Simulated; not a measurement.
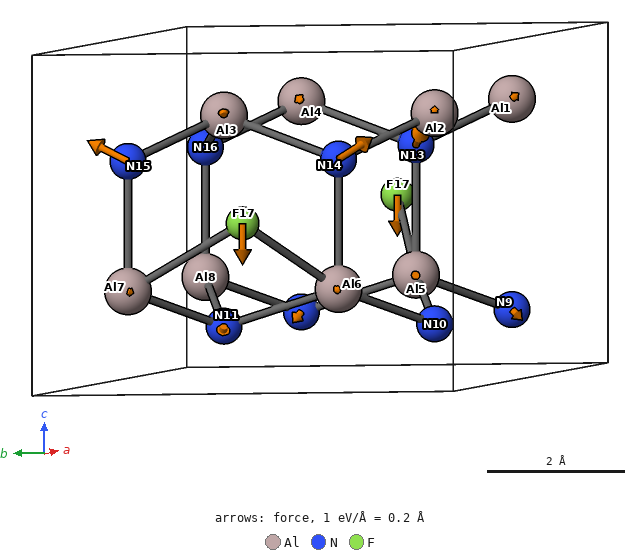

Starting geometry of a defect cell of composition Al8N8F with the computed forces as orange arrows. A ball-and-stick model of the cell of the calculation, reduced to other axes (origin shifted), seen from a free direction. Lengths and directions refer to the drawn axes.

Case: F interstitial, charge +0, atoms relaxed at the host's cell.

Computed with an electronic-structure code, DFT PBE, scalar-relativistic, plane waves, PAW.

The input:
```yaml
crystal:
  lattice:
    - [0.0, 0.0, 5.0180433219]
    - [-3.1302084199, -5.4216800216, 0.0]
    - [6.2604168399, 0.0, 0.0]
  atoms:
    - { symbol: Al, position: [0.4992342259, 0.3333333333, 0.1666666667], spin: 0.1 }
    - { symbol: Al, position: [0.4992342259, 0.3333333333, 0.6666666667] }
    - { symbol: Al, position: [0.4992342259, 0.8333333333, 0.1666666667], spin: 0.1 }
    - { symbol: Al, position: [0.4992342259, 0.8333333333, 0.6666666667], spin: 0.1 }
    - { symbol: Al, position: [0.9992342259, 0.1666666667, 0.8333333333], spin: 0.1 }
    - { symbol: Al, position: [0.9992342259, 0.1666666667, 0.3333333333], spin: 0.1 }
    - { symbol: Al, position: [0.9992342259, 0.6666666667, 0.8333333333], spin: 0.1 }
    - { symbol: Al, position: [0.9992342259, 0.6666666667, 0.3333333333] }
    - { symbol: "N", position: [0.8807657741, 0.3333333333, 0.1666666667] }
    - { symbol: "N", position: [0.8807657741, 0.3333333333, 0.6666666667] }
    - { symbol: "N", position: [0.8807657741, 0.8333333333, 0.1666666667] }
    - { symbol: "N", position: [0.8807657741, 0.8333333333, 0.6666666667] }
    - { symbol: "N", position: [0.3807657741, 0.1666666667, 0.8333333333], spin: 0.1 }
    - { symbol: "N", position: [0.3807657741, 0.1666666667, 0.3333333333], spin: 0.1 }
    - { symbol: "N", position: [0.3807657741, 0.6666666667, 0.8333333333], spin: 0.1 }
    - { symbol: "N", position: [0.3807657741, 0.6666666667, 0.3333333333] }
    - { symbol: F, position: [0.2083333333, 0.0, 0.0], spin: 0.1 }
  host:
    lattice:
      - [3.1302084199, 0.0, 0.0]
      - [-1.56510421, 2.7108400108, 0.0]
      - [0.0, 0.0, 5.0180433219]
    atoms:
      - { symbol: Al, position: [0.6666666667, 0.3333333333, 0.4992342259] }
      - { symbol: Al, position: [0.3333333333, 0.6666666667, 0.9992342259] }
      - { symbol: "N", position: [0.6666666667, 0.3333333333, 0.8807657741] }
      - { symbol: "N", position: [0.3333333333, 0.6666666667, 0.3807657741] }
basis:
  ecutwfc: 420
  xc_grid: 2
kpoints:
  mp_grid: { grid: [4, 4, 4], shift: [0.0, 0.0, 0.0] }
hamiltonian:
  xc: pbe
scf:
  occupations: { method: gaussian, width: 0.01 }
output:
  forces: true
  stress: false
  eigenvalues: true
  populations: true
  charged_corrections:
    defect_position: [0.20833333, 0.0, 0.0]
    epsilon: [[8.2944, 0.0, 0.0], [0.0, 8.2944, 0.0], [0.0, 0.0, 9.8365]]
  write_density: true
  write_potential: true
  elf: true
  volumetric_format: npy
magnetization:
  spin_polarized: true
relax:
  adjacent_minimum: "off"
  f_tol: 0.025
  max_steps: 45
```

Command:
```bash
dft run input.yaml --threads 4 --pin off --max-ram 8192MiB --backend cpu --events-out ev --progress --plain --runs-dir out
```

Is this structure relaxed? If not, where do the atoms go?

Answer. It isn't relaxed: the largest force vector, on N atoms, is 3.61 eV/Å. The final displacements follow the starting forces only in part (cosine between the two patterns 0.74). The largest move is that of F17, 0.38 Å along −c. Largest moves by element: F 0.38 Å, Al 0.12 Å, N 0.11 Å. The cell doesn't change. Some distances before and after: Al5–F17 2.090 → 1.882 Å, Al8–N11 1.902 → 1.841 Å, Al5–N12 1.902 → 1.959 Å, Al5–N13 1.915 → 1.970 Å. Among the angles between lasting bonds that change: N14–Al6–F17 59.9° → 73.4°, Al5–F17–Al6 97.0° → 109.5°, N10–Al6–F17 168.1° → 176.7°. Over 6 geometry steps the energy falls by 1.554 eV per cell of the calculation. The largest force component goes from 3.3 to 0.0035 eV/Å. The program noted that the starting moments weren't kept. The run may lie on a higher electronic state than the lowest, so the end point isn't shown to be the ground-state structure. The run took 2.2 min on 4 threads of Arm Neoverse V2, on a shared host, peak memory 0.86 GiB.

Limits of the set-up: the periodic images lie only 5.0 Å apart, so the values are limited by the cell's size.
